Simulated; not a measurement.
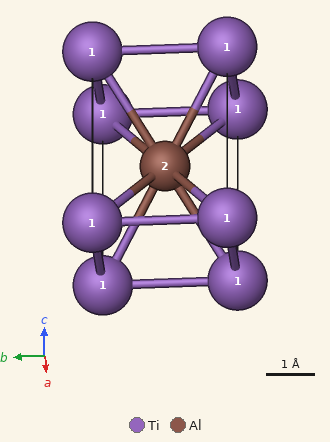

Figure 1. The input geometry (ball-and-stick view of the cell of the calculation, seen at an oblique angle; atoms are numbered from 1 in the order of the input). An atom can appear more than once, as a periodic image.

## Run report: TiAl, single-point calculation

- system: TiAl (2 atoms in the cell)
- method: DFT r2SCAN, scalar-relativistic, plane waves, PAW, no spin polarisation

The structure derives from an entry of the Crystallography Open Database. Figures and captions count atoms from 1; the log counts them from 0 in places.

**Output**
```
Engine: dft, x86_64-unknown-linux-gnu
Pseudopotentials: kind: paw
Pseudopotential: Ti, paw, valence charge 12, recommended cutoff 500 eV (meta_gga), Ti.paw
Pseudopotential: Al, paw, valence charge 3, recommended cutoff 500 eV (meta_gga), Al.paw
Functional definition: r2SCAN
  parameter k0 = 0.174
  parameter k1 = 0.065
  parameter a1 = 4.9479
  exchange = r2scan_x(k0 = k0, k1 = k1, a1 = a1)
  correlation = r2scan_c
Crystal: 2 atoms, lattice volume = 32.677 Å³
Basis set: ecut = 500 eV, 831 PW (Γ), exchange–correlation on 96×96×120 points (64 copies of the dense FFT grid, shifted against one another)
Bands: 12, of which v1, the nominal top of the filled ones, is band 8 counted from 1 (7 counted from 0)
Symmetry: 16 space group operations
Space group: P4/mmm (ITA 123), of the structure as read, at distance tolerance 3.2e-5 Å
k-points: 315 of 3072
Non-local potential: Ti, projectors of the file, l = 0: 3, l = 1: 2, l = 2: 3, l = 3: 1
Non-local potential: Al, projectors of the file, l = 0: 2, l = 1: 2, l = 2: 1
PAW form: soft (Blöchl's): semilocal exchange-correlation on the pseudo side does not see the compensation charge
PAW frozen core: Ti, regenerated for the run's functional (the file was generated under x = pbe(κ = 0.804, μ = 0.2195149727645171), c = pbe(β = 0.06672455060314922))
PAW frozen core: Al, regenerated for the run's functional (the file was generated under x = pbe(κ = 0.804, μ = 0.2195149727645171), c = pbe(β = 0.06672455060314922))
PAW one-centre angular grid: Ti, 590 points (default); XC on 160 Gauss nodes
PAW one-centre angular grid: Al, 302 points (default); XC on 160 Gauss nodes
Initial density: superposition of atomic densities (neutral atoms: chi_scale 0, normalization atom), corrected by the library's trained network
Initial wavefunctions: pseudopotential atomic-orbital guess
Functional: x = r2scan, c = r2scan; τ floored in thin density (d = 2e-4 eV/Å³)
SCF iter   1: F=—  HF=-3045.661937 eV  |F-HF|=—  |Δ(HF+E_count)|=         —  Δρ=1.17e-2  dr2=4.00e-2  dr2_τ=1.80e-2  ethr=1.77e-3  ⟨swp⟩=4.9  Hψ=18984  notcnv=0
preconditioner: auto → none  [metal: Δε(μ)=0.009 eV  Ē_g=5.728 eV  σ=0.150 eV  W_gap=0.03  n_scr=6 (ndim 8)  ℏωp=17.2 eV  f_vac=0.000  D(μ)=1.59/eV (n_scr^D=14)  sad-step TF]
SCF iter   2: F=—  HF=-3045.690257 eV  |F-HF|=—  |Δ(HF+E_count)|=   2.83e-2  Δρ=3.95e-3  dr2=3.45e-3  dr2_τ=6.39e-4  ethr=2.66e-4  ⟨swp⟩=2.7  Hψ=9619  notcnv=0  defer=39
SCF iter   3: F=—  HF=-3045.690622 eV  |F-HF|=—  |Δ(HF+E_count)|=   3.65e-4  Δρ=1.87e-3  dr2=8.19e-4  dr2_τ=4.42e-5  ethr=2.30e-5  ⟨swp⟩=2.3  Hψ=4785  notcnv=0  defer=39
SCF iter   4: F=—  HF=-3045.690929 eV  |F-HF|=—  |Δ(HF+E_count)|=   3.08e-4  Δρ=8.17e-4  dr2=2.24e-4  dr2_τ=1.80e-5  ethr=5.46e-6  ⟨swp⟩=2.8  Hψ=5772  notcnv=0  defer=39
SCF iter   5: F=—  HF=-3045.690936 eV  |F-HF|=—  |Δ(HF+E_count)|=   6.87e-6  Δρ=1.65e-4  dr2=3.59e-6  dr2_τ=3.53e-7  ethr=1.49e-6  ⟨swp⟩=2.2  Hψ=4538  notcnv=0  defer=39
SCF iter   6: F=—  HF=-3045.690939 eV  |F-HF|=—  |Δ(HF+E_count)|=   2.87e-6  Δρ=1.40e-5  dr2=3.35e-8  dr2_τ=1.00e-9  ethr=6.67e-10  ⟨swp⟩=5.9  Hψ=20570  notcnv=0
SCF iter   7: F=-3045.690939 eV  HF=-3045.690939 eV  |F-HF|=5.22e-10  |Δ(HF+E_count)|=   1.40e-8  Δρ=2.76e-6  dr2=1.73e-9  dr2_τ=4.64e-11  ethr=2.23e-10  ⟨swp⟩=4.3  Hψ=17677  notcnv=0
the search or the solves at the SCF's close seem to have found levels that the self-consistency loop had missed (the run counts 1). By its estimate they hold under 1e-12 electrons; where the run keeps them, the occupations were computed again with them
SCF 1 converged in 7 iterations: F = -3045.690939 eV  dr2 = 1.73e-9
  greatest PAW one-centre occupation: 1.001 electrons in one spin orbital (limit 2), on the Ti atom at site 0 (counted from 0), in its partial waves of l = 1
SCF converged after 7 iterations
Free energy (F): -3045.690939 eV
Harris-Foulkes:  -3045.690939 eV  (|F-HF|=5.22e-10)
Internal energy: -3045.672821 eV  (E = F + TS)
E sigma→0 (E₀):  -3045.681880 eV
Entropy (-TS):   -0.018118 eV (-9.059 meV/atom)
Fermi energy:    10.885900 eV
--- Per-component energies (eV) ---
  E_band       = -180.279783
  E_kinetic    = 296.430645
  E_local      = -1074.907596  (includes V_loc(G=0)·N_el)
  E_nonlocal   = 17.774141
  E_hartree    = 459.382622
  E_xc         = -130.041157
  E_vxc        = -164.426821  (∫ρ·V_xc dr)
  E_paw        = -1530.417591  (= ΣΔE_a)
  E_vpaw       = -184.236925  (= ΣTr[D̂ρ^β])
  E_aug_tail   = 0.000091  (compensation charges beyond the density's cutoff)
  E_vtau       = 10.321897  (kinetic-family band-sum trace: ∫τ·v_τ [+ j·A + Jᵃ·Aᵃ] dr)
  E_ewald      = -1083.580411
  E_core_change = -0.313565  (= ΣΔE_core)
  E_smearing   = -0.018118  (= −TS)
  E_closure    = -0.000000  (closes the sum)
  Σ components = -3045.690939   (vs F -3045.690939, Δ=0.00e0)
--- Forces (eV/Å), atoms counted from 1 ---
  atom   1  Ti     0.00000000     0.00000000     0.00000000
  atom   2  Al    -0.00000000    -0.00000000     0.00000000
  max |Σ_I F_I| component: 9.86e-32 eV/Å
--- Stress (GPa, compression-positive) ---
       -2.312735       0.000000       0.000000
        0.000000      -2.312735       0.000000
        0.000000       0.000000      -1.472693
  P = ⅓ Tr σ = -2.0327 GPa (-20.327 kbar)
--- Band table (eV; the first three rows and the last of 315) ---
  k-point 0: bands = ["-48.1253", "-23.4768", "-23.0161", "-23.0161", "1.3311", "8.9588", "9.9380", "10.4642", "13.2040", "13.2040", "14.5044", "17.4696"]
  k-point 1: bands = ["-48.1252", "-23.4780", "-23.0160", "-23.0160", "1.3986", "8.6066", "9.9499", "10.6720", "13.1754", "13.1754", "14.5054", "17.6827"]
  k-point 2: bands = ["-48.1251", "-23.4815", "-23.0160", "-23.0160", "1.5971", "7.8666", "9.9828", "11.0195", "13.0997", "13.0997", "14.5080", "18.2636"]
  k-point 314: bands = ["-48.0111", "-23.4265", "-23.4265", "-23.3767", "8.3309", "8.4916", "8.4916", "12.9333", "13.2430", "13.5657", "15.0893", "15.0893"]
```

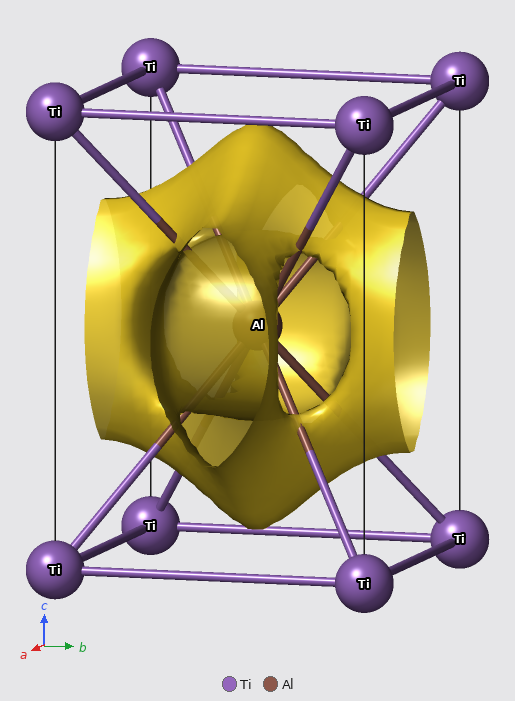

Figure 2. Isosurface of the ELF at 0.6 (yellow), seen slightly off an axis. Core shells and regions of very low density are left out. Sticks mark near contacts. The outline is the cell set on symmetry axes. The ELF exceeds this value in sheets that run through the cell in two directions, counted in one cell of 2 atoms. Along the contacts the grid gives the following. Ti–Ti (2.84 Å): the ELF is about 0.30 at the midpoint; no shared electron pair. Al–Al (2.84 Å): the ELF peaks at about 0.70 between the atoms. The plotted fields are those of the smooth pseudo-waves, so they aren't physical inside the PAW spheres.

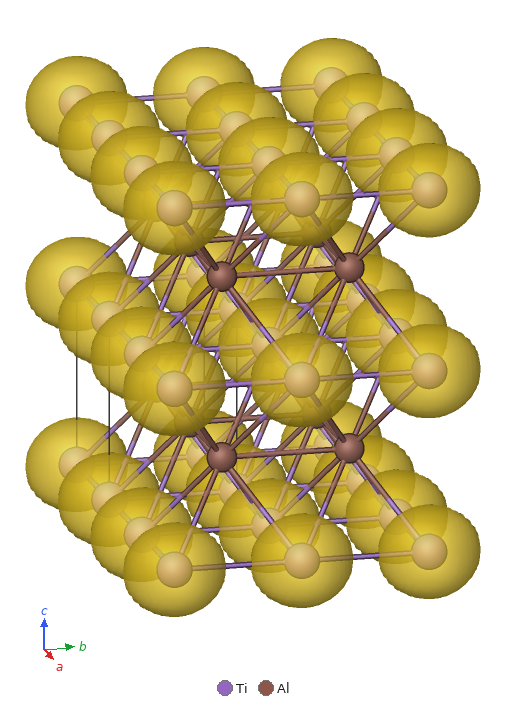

Figure 3. Isosurface of the valence pseudo-density at 0.3 e/Å³ (yellow), seen slightly off an axis. Sticks mark near contacts. The outline is the cell set on symmetry axes. At this value the density breaks into separate islands; it holds about 65 % of the electrons treated as valence (semicore included). It is pinched off along the Ti–Ti (2.84 Å), Al–Al (2.84 Å) and Ti–Al (2.85 Å) contacts. On the grid the lowest density along these lines, outside the cores, is 0.23 e/Å³ (Ti–Ti, 2.84 Å), 0.22 e/Å³ (Al–Al, 2.84 Å) and 0.2 e/Å³ (Ti–Al, 2.85 Å).

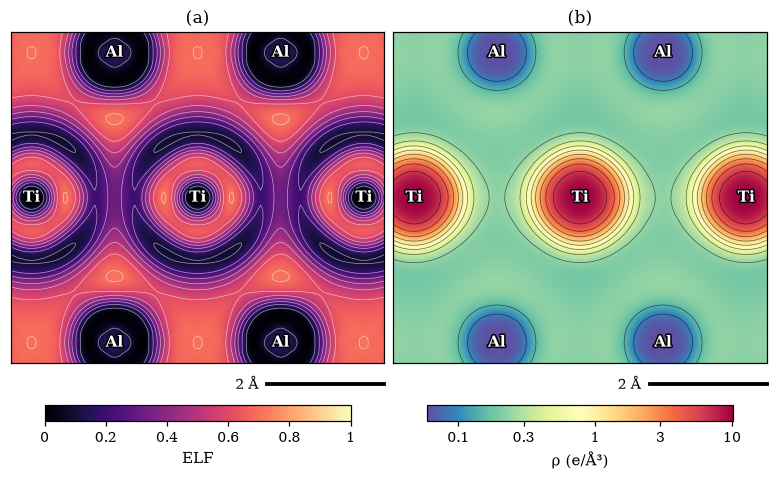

Figure 4. (a) electron localisation function; (b) valence pseudo-density on the (101) plane of the conventional cell. Atoms in the plane: Ti and Al. Ti–Ti (2.84 Å): the density is about 0.23 e/Å³ at the midpoint; the ELF is about 0.30 at the midpoint (no shared electron pair). Al–Al (2.84 Å): the density is about 0.22 e/Å³ at the midpoint; the ELF peaks at about 0.70 between the atoms. Away from the nuclei the density in this plane falls to 0.18 e/Å³ at its lowest. The strong features right at Ti lie inside the PAW spheres (semicore, d or f shells) and say nothing about bonding.

This output came from the following input.

**Input**
```yaml
crystal:
  lattice:
    - [2.8373, 0.0, 0.0]
    - [0.0, 2.8373, 0.0]
    - [0.0, 0.0, 4.0591]
  atoms:
    - { symbol: Ti, position: [0.0, 0.0, 0.0] }
    - { symbol: Al, position: [0.5, 0.5, 0.5] }
basis:
  ecutwfc: 500
kpoints:
  mp_grid: { grid: [16, 16, 12] }
hamiltonian:
  xc: r2scan
scf:
  occupations: { method: gaussian, width: 0.15 }
output:
  forces: true
  stress: true
  eigenvalues: true
  write_density: true
  write_potential: true
  elf: true
  volumetric_format: npy
```

Run as:
```bash
dft run input.yaml --threads 1 --pin off --max-ram 2560MiB --backend cpu --events-out ev --progress --plain --runs-dir out
```

**Results in brief**

| quantity | value |
| --- | --- |
| outcome | converged |
| space group (tolerance 0.01 Å) | P4/mmm (123) |
| electrons treated | 15 |
| free energy | −3045.6909 eV |
| Fermi energy | 10.886 eV |
| gap on the k-point mesh | none (metallic) |
| pressure | −2.03 GPa |
| largest force (length of the vector) | under 0.001 eV/Å |
| hardware | 1 thread of Intel Xeon @ 2.50GHz (Skylake/Cascade Lake), 189 GiB of memory available, shared host |
| wall time | 36 s |
| peak memory | 0.51 GiB |
